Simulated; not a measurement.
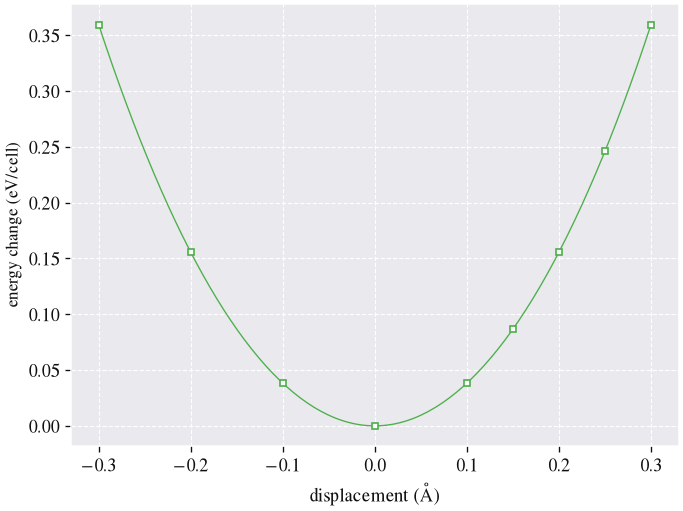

Plotted: energy change against displacement for SnO, space group P4/nmm (No. 129).

Structure:
```
CELL_PARAMETERS angstrom
3.83710 0.00000 0.00000
0.00000 3.83710 0.00000
0.00000 0.00000 4.76213
ATOMIC_POSITIONS crystal
Sn 0.00000 0.50000 0.24324
Sn 0.50000 0.00000 0.75676
O 0.00000 0.00000 0.00000
O 0.50000 0.50000 0.00000
```

Method: one atom of a crystal moved along a line, all else fixed, by plane-wave density functional theory with PAW datasets, free energies less that of the undisturbed cell, pressure positive in compression; scalar-relativistic. Level: PBE with D3(BJ), no spin polarisation.

wave cutoff 420 eV; k mesh 12×12×10; occupations Gaussian; smearing width 0.15 eV; k shift (0, 0, 0) (mesh steps); start relaxed; moved atom 3; direction (0.7071, 0.7071, 0) (Cartesian unit vector).

The points at displacement −0.2, 0.1 and 0.3 follow from computed ones by symmetry.

From this curve and the settings, what does the calculation give for the force along the direction (sum over moved atoms) and pressure at the same points?

The force along the direction (sum over moved atoms) falls from 2.51 eV/Å at displacement −0.30 Å to −2.51 eV/Å at 0.30 Å, and changes sign near 0.00 Å. The pressure goes from 2.659 GPa at displacement −0.30 Å to 2.659 GPa at 0.30 Å, not monotonically, with a low of −0.007 GPa at 0.00 Å.

| displacement (Å) | force along the direction (sum over moved atoms) (eV/Å) | pressure (GPa) |
| --- | --- | --- |
| −0.30 | 2.51 | 2.659 |
| −0.20 | 1.59 | 1.177 |
| −0.10 | 0.77 | 0.289 |
| 0.00 | 0.00 | −0.007 |
| 0.10 | −0.77 | 0.289 |
| 0.15 | −1.17 | 0.659 |
| 0.20 | −1.59 | 1.177 |
| 0.25 | −2.04 | 1.843 |
| 0.30 | −2.51 | 2.659 |

Time and hardware: 6 of the runs behind this (PBE+D3(BJ) single point; inputs of 4 atoms) needed 10 to 57 s of wall time each (median 56 s), on 1 to 2 threads of Arm Neoverse V1 or Arm Neoverse V2. Launch command of the longest: `dft run input.yaml --threads 1 --pin off --max-ram 2560MiB --backend cpu --events-out ev --progress --plain --runs-dir out`. The hosts were shared, and the program was a development build.
